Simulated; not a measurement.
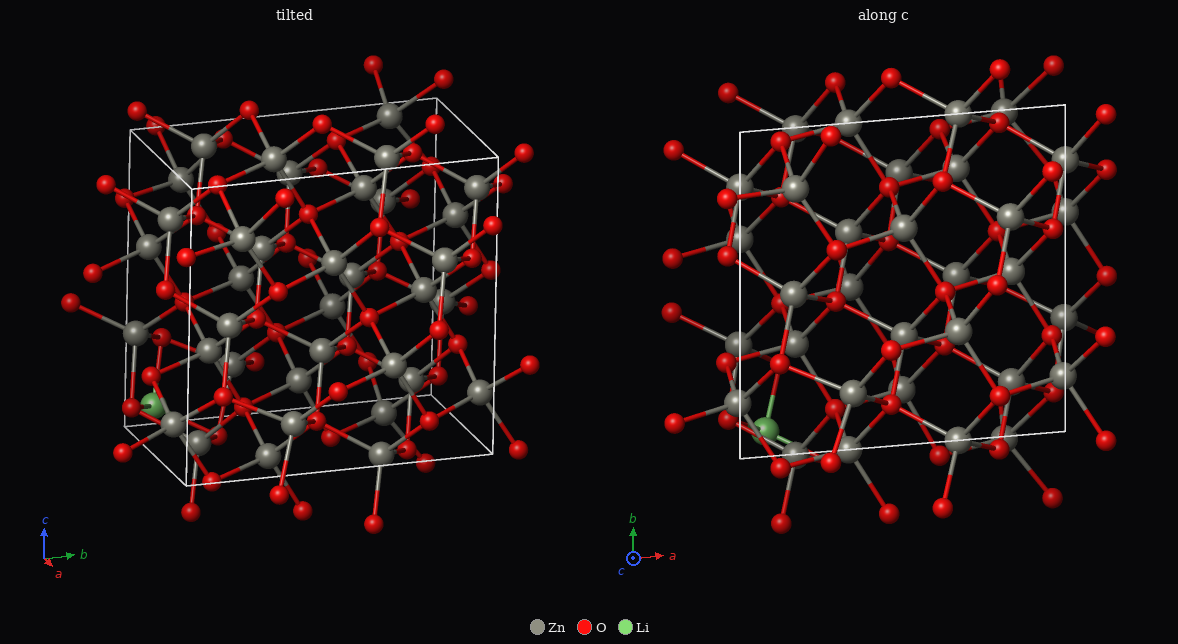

The image is a ball-and-stick drawing of a crystal, viewed slightly off an axis and along the c axis. The frame is the simulation cell; atoms at its boundary are shown with their periodic copies. Some atoms of the next cells are drawn as well. Cell: a = 8.428 Å, b = 8.428 Å, c = 8.428 Å, α = 84.74°, β = 84.74°, γ = 84.74°.

- The solid is LiZn$_{24}$O$_{24}$.
- Its lattice is rhombohedral (trigonal R), its space group R3 (No. 146).
- In the cell are 1 Li, 24 Zn, 24 O, which makes 1 formula unit.
- The coordination shell of Zn holds four O in a distorted tetrahedral arrangement at about 1.9 to 2.1 Å. Li is coordinated by three O in a trigonal pyramidal arrangement at about 1.9 Å.
- Coordination numbers (contacts within bonding distance): O 4 to 5 (mean 4.1).
- The bonds build a three-dimensional framework.

The cell started as a structure listed in the Materials Project, repeated into a supercell with a point defect put in. The atoms were relaxed in a fixed cell with DFT PBE, scalar-relativistic, plane waves, PAW.

Cost: a run of the PBE relaxation behind this (49 atoms in its input) took 5.4 min on 4 threads of Intel Xeon 6975P-C (Granite Rapids), with a peak memory of 3.9 GiB. Launch command: `dft run input.yaml --threads 4 --pin off --max-ram 10240MiB --backend cpu --events-out ev --progress --plain --runs-dir out`. The host was shared, and the program was a development build.
